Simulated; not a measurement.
This input was run:

```yaml
crystal:
  lattice:
    - [3.8634827889, 0.0, 0.0]
    - [-1.9317413945, 3.3458742423, 0.0]
    - [0.0, 0.0, 6.34144315]
  atoms:
    - { symbol: P, position: [0.6666666667, 0.3333333333, 0.874931] }
    - { symbol: P, position: [0.3333333333, 0.6666666667, 0.374931] }
    - { symbol: Al, position: [0.6666666667, 0.3333333333, 0.500069] }
    - { symbol: Al, position: [0.3333333333, 0.6666666667, 6.9e-05] }
hamiltonian:
  xc: lda
  pseudopotentials: { kind: paw }
kpoints:
  mp_grid: { grid: [8, 8, 4] }
  band_path:
    path:
      - [[0.0, 0.0, 0.0], [0.5, 0.0, 0.0], [0.3333333333, 0.3333333333, 0.0], [0.0, 0.0, 0.0], [0.0, 0.0, 0.5], [0.5, 0.0, 0.5], [0.3333333333, 0.3333333333, 0.5], [0.0, 0.0, 0.5]]
      - [[0.5, 0.0, 0.5], [0.5, 0.0, 0.0]]
      - [[0.3333333333, 0.3333333333, 0.0], [0.3333333333, 0.3333333333, 0.5]]
    npoints: 14
scf:
  occupations: { method: fermi_dirac, width: 0.05 }
  n_extra_bands: 10
output:
  forces: true
  stress: true
  eigenvalues: true
  fatbands: true
```

System: wurtzite AlP, space group P6_3mc (No. 186), 4 atoms in the cell.

Level of theory: LDA, built-in PAW, no spin polarisation, no spin-orbit coupling, 8×8×4 k mesh, 420 eV cutoff, Fermi-Dirac smearing of 0.05 eV.

What does the calculation give for the electronic structure? The path is Γ–M–K–Γ–A–L–H–A|L–M|K–H.

The material is gapped. The gap along this path is 1.80 eV and indirect, from the valence-band top at Γ to the conduction-band bottom at M; the smallest direct gap is 2.26 eV, at Γ. Two bands meet at the valence-band top at Γ: it is doubly degenerate (spin aside). The next level lies only 0.11 eV lower. The top valence band spans 2.5 eV and the lowest conduction band 2.0 eV. The direct gaps are 4.55 eV at K, 3.81 eV at L and 4.22 eV at H.

The PAW data sets were made with another functional. LDA, GGA and most meta-GGA functionals understate gaps. The usual form of AlP is zincblende.

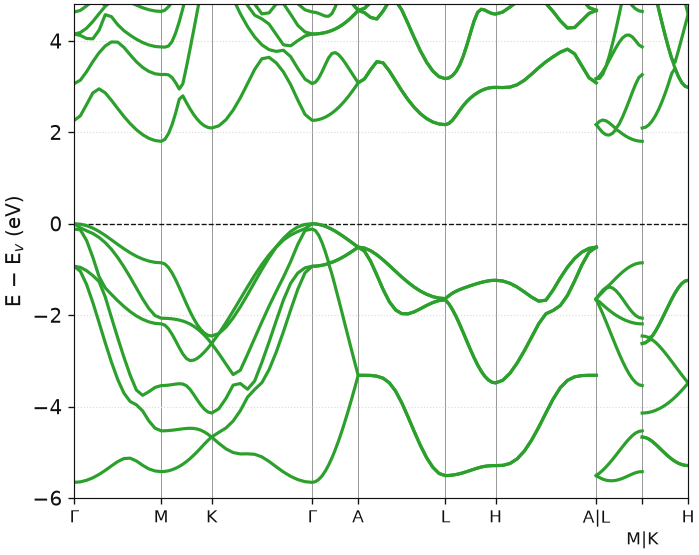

Band structure. Energies are counted from the top of the valence band.

Time and hardware: a run of the LDA band structure behind this (4 atoms in its input) took 11 s of wall time on one thread of Intel Xeon at 2.3 GHz, with a peak memory of 0.37 GiB. Launch command: `dft run input.yaml --threads 1 --pin off --max-ram 3584MiB --backend cpu --events-out ev --progress --plain --runs-dir out`. The host was shared with other jobs. The program was a development build.
